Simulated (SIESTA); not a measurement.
**Energy of La₂O₃ along an even scaling of the cell**

System: La₂O₃ (5 atoms in the cell).
Method: Kohn-Sham DFT of a periodic cell, PBEsol, PseudoDojo 0.4 standard, converted to PSML, no spin polarisation (SIESTA 5.4.2).

The 7 runs differ only in the geometry, by an even scaling of the cell at fixed fractional positions. The structure derives from a Materials Project entry.

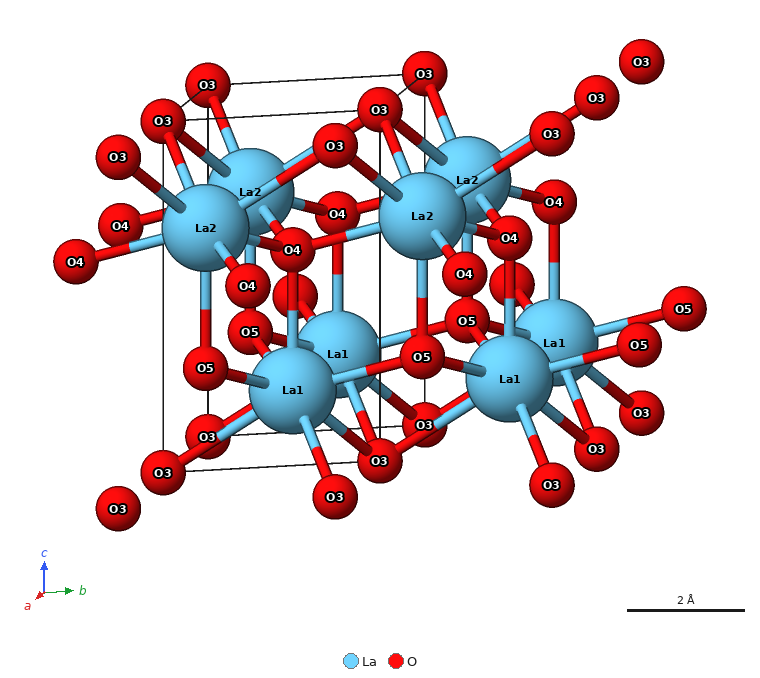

Figure 1. The structure of run 4 (ball-and-stick view of the cell of the calculation, repeated 2 × 2 × 1, seen slightly off an axis; bonded neighbours outside the cell are drawn too; atoms are numbered from 1 in the order of the input). An atom can appear more than once, as a periodic image.

**Input of run 4**
```
SystemName                      La2O3
SystemLabel                     La2O3
NumberOfSpecies                 2
NumberOfAtoms                   5
%block ChemicalSpeciesLabel
  1  57 La
  2   8 O
%endblock ChemicalSpeciesLabel

LatticeConstant                 1.0 Ang
%block LatticeVectors
     3.9307778780     0.0000000000     0.0000000000
    -1.9653889390     3.4041534990     0.0000000000
     0.0000000000     0.0000000000     6.1119535200
%endblock LatticeVectors
AtomicCoordinatesFormat         Fractional
%block AtomicCoordinatesAndAtomicSpecies
     0.3333333333     0.6666666667     0.2462356800  1  La
     0.6666666667     0.3333333333     0.7537643200  1  La
     0.0000000000     0.0000000000     0.0000000000  2  O
     0.3333333333     0.6666666667     0.6458906500  2  O
     0.6666666667     0.3333333333     0.3541093500  2  O
%endblock AtomicCoordinatesAndAtomicSpecies

%block kgrid.MonkhorstPack
    6   0   0  0.0
    0   6   0  0.0
    0   0   4  0.0
%endblock kgrid.MonkhorstPack
XC.Functional                   GGA
XC.Authors                      PBEsol
PAO.BasisSize                   DZP
PAO.EnergyShift                 0.003 Ry
Mesh.Cutoff                     800 Ry
OccupationFunction              FD
ElectronicTemperature           0.05 eV
MaxSCFIterations                120
SCF.MustConverge                false
SCF.Mixer.Method                Pulay
SCF.Mixer.Weight                0.25
SCF.Mixer.History               8
SCF.DM.Tolerance                5.0e-05
SCF.H.Tolerance                 1.0e-03 eV
WriteForces                     true
Charge.Mulliken                 end
%block PAO.Basis
  La 5
  n=5 0 2
    4.181 0.000
  n=6 0 2
    9.500 0.000
  n=5 1 2
    4.927 0.000
  n=6 1 1
    9.500
  n=5 2 2
    8.463 0.000
%endblock PAO.Basis
```

Command:
```bash
siesta La2O3.fdf > La2O3.out 2>&1
```

Lattice vectors (Å) and fractional positions of run 4:
```
   3.930778    0.000000    0.000000
  -1.965389    3.404153    0.000000
   0.000000    0.000000    6.111954
La  0.333333  0.666667  0.246236
La  0.666667  0.333333  0.753764
O   0.000000  0.000000  0.000000
O   0.333333  0.666667  0.645891
O   0.666667  0.333333  0.354109
```

Run 2 differs from it as follows:
```diff
-     3.9307778780     0.0000000000     0.0000000000
-    -1.9653889390     3.4041534990     0.0000000000
-     0.0000000000     0.0000000000     6.1119535200
+     3.8776527457     0.0000000000     0.0000000000
+    -1.9388263728     3.3581457848     0.0000000000
+     0.0000000000     0.0000000000     6.0293494275
```

**Results, with one run withheld**

| run | volume per atom (Å³) | free energy per atom, from the lowest run given (meV) | pressure (GPa) | gap on the mesh (eV) |
| --- | --- | --- | --- | --- |
| 1 | 15.375 | 59.04 | 14.53 | 3.66 |
| 2 | 15.703 | ? | ? | ? |
| 3 | 16.030 | 15.61 | 7.04 | 3.66 |
| 4 | 16.357 | 4.65 | 3.77 | 3.64 |
| 5 | 16.684 | 0.00 | 0.87 | 3.61 |
| 6 | 17.011 | 0.97 | −1.76 | 3.58 |
| 7 | 17.338 | 7.04 | −4.13 | 3.55 |

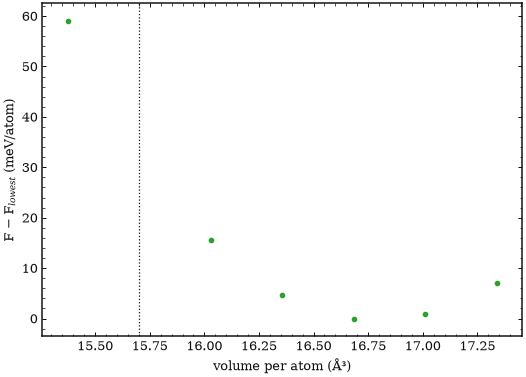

Figure 2. Free energy per atom of the runs given; the dotted line marks run 2.

What should run 2 give?

A cubic polynomial in V^(−2/3) (the Birch–Murnaghan form), fitted to the 6 runs given, misses them by at most 0.02 meV per atom. With x = V^(−2/3) − 0.15464 Å⁻², it reads F = 2.8349 + 2951.6 x + 6.9916e+05 x² + 3.8538e+05 x³ (meV per atom). At run 2 it gives 33.44 meV per atom, and the run itself gives 33.53. The slope of the fit gives a pressure −dF/dV of 10.56 GPa there, and the run prints 10.57 GPa. The fit has its minimum at 16.788 Å³ per atom, where V d²F/dV² gives 138 GPa. Cell shape and fractional positions are held, so this is the stiffness under even scaling; the relaxed bulk modulus wasn't computed. The gap on the mesh lies between 3.55 eV (run 7) and 3.67 eV (run 2); run 2 has 3.67 eV. These are gaps of this functional on this mesh, which can miss the band edges; they aren't the measured gap.

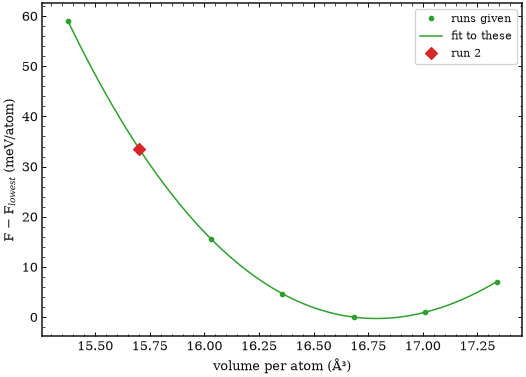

Figure 3. The fit and the withheld run.

**Some lines of the output (run 2)**
```
[...]
outcell: Cell volume (Ang**3)        :     78.5125
stepf: Fermi-Dirac step function
siesta: Etot    =     -3254.433106
siesta: FreeEng =     -3254.433106
        iscf     Eharris(eV)        E_KS(eV)     FreeEng(eV)     dDmax    Ef(eV) dHmax(eV)
siesta: E_KS(eV) =            -3264.6261
siesta: E_KS - E_eggbox =     -3264.6261
siesta: Etot    =     -3264.626095
siesta: FreeEng =     -3264.626095
siesta:         Fermi =      -7.349309
siesta: Cell volume =         78.512519 Ang**3
    Orbital volume contribution        =           5.659913 eV
```

Notes: Points of doubt noted for this run: mulliken charges mean little with such far-reaching orbitals. With a small basis of atomic orbitals these values can differ much from converged plane-wave results.

Run times: 7 timed runs behind this (PBEsol single point; inputs of 5 atoms) took 2.1 to 2.5 min of wall time each (median 2.3 min), on one thread of Arm Neoverse V1. Launch command of the longest: `siesta < La2O3.fdf > La2O3.out 2>&1`. The hosts were shared with other jobs, which can slow a run.
